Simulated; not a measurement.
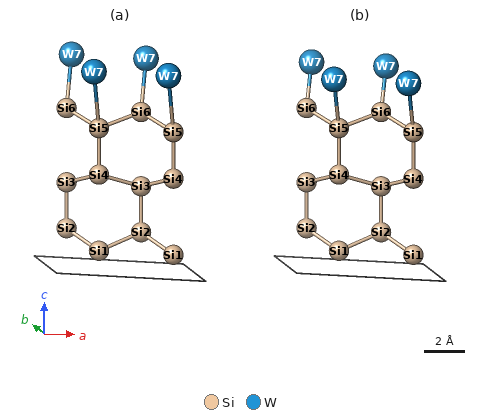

The structure of a slab of composition Si$_{6}$W (cut from the P6_3/mmc phase) before (left) and after (right) a constrained relaxation, at one scale.

Style: ball-and-stick. Shown: the 2 × 1 repeat of the cell, outlined in the plane, without the vacuum, slightly off an axis.

Case: W over the place (1/6, 2/6) of the surface cell, its height relaxed. The slab is the (0 0 1) face of Si with W on it. 6 atoms are held fixed.

All numbers below come from DFT PBEsol, scalar-relativistic, plane waves, PAW.

Input file:
```yaml
crystal:
  lattice:
    - [3.8248883545, 0.0, 0.0]
    - [-1.9124441773, 3.3124504817, 0.0]
    - [0.0, 0.0, 26.1211317213]
  atoms:
    - { symbol: Si, position: [0.6666666667, 0.3333333333, 0.325407034] }
    - { symbol: Si, position: [0.3333333333, 0.6666666667, 0.3559122531] }
    - { symbol: Si, position: [0.3333333333, 0.6666666667, 0.44646421] }
    - { symbol: Si, position: [0.6666666667, 0.3333333333, 0.4756407863] }
    - { symbol: Si, position: [0.6666666667, 0.3333333333, 0.5672640819] }
    - { symbol: Si, position: [0.3333333333, 0.6666666667, 0.592936641] }
    - { symbol: W, position: [0.5, 1.0, 0.6886445922], spin: 4.0 }
basis:
  ecutwfc: 420
kpoints:
  mp_grid: { grid: [9, 9, 1] }
hamiltonian:
  xc: pbesol
scf:
  occupations: { method: gaussian, width: 0.05 }
output:
  forces: true
  eigenvalues: true
  populations: true
  write_density: true
  write_potential: true
  elf: true
  volumetric_format: npy
magnetization:
  spin_polarized: true
relax:
  adjacent_minimum: "off"
  f_tol: 0.02
  max_steps: 25
  constraints: [{ sites: [0, 1, 2, 3, 4, 5] }, { site: 6, fix: xy }]
efield:
  axis: 3
  dipole_correction: true
  ramp_width: 0.04
```

Run as
```bash
dft run input.yaml --threads 1 --pin off --max-ram 2560MiB --backend cpu --events-out ev --progress --plain --runs-dir out
```

What changed between the two?

Answer. The atom that moves furthest is W7 (0.40 Å along the normal (−c)). Si stays in place. The lattice vectors keep their values. Among the contacts that change: Si5–W7 3.357 → 2.984 Å, Si6–W7 2.733 → 2.374 Å. Among the angles between lasting bonds that change: Si5–Si6–W7 83.1° → 79.2°, Si4–Si5–W7 160.8° → 158.3°. Over 3 accepted moves (4 points after the start) the energy falls by 0.378 eV per cell of the calculation. The largest force component left free by the constraints goes from 1.6 to 0.0056 eV/Å. 1 step only repeated the SCF at the same geometry.

Limits of the set-up: the periodic images lie only 3.8 Å apart, so the values are limited by the cell's size.

Time and hardware: the PBEsol relaxation behind this (7 atoms in its input) took 4.8 min of wall time on one thread of Arm Neoverse V2, with a peak memory of 0.78 GiB. The host was shared with other jobs. The program was a development build.
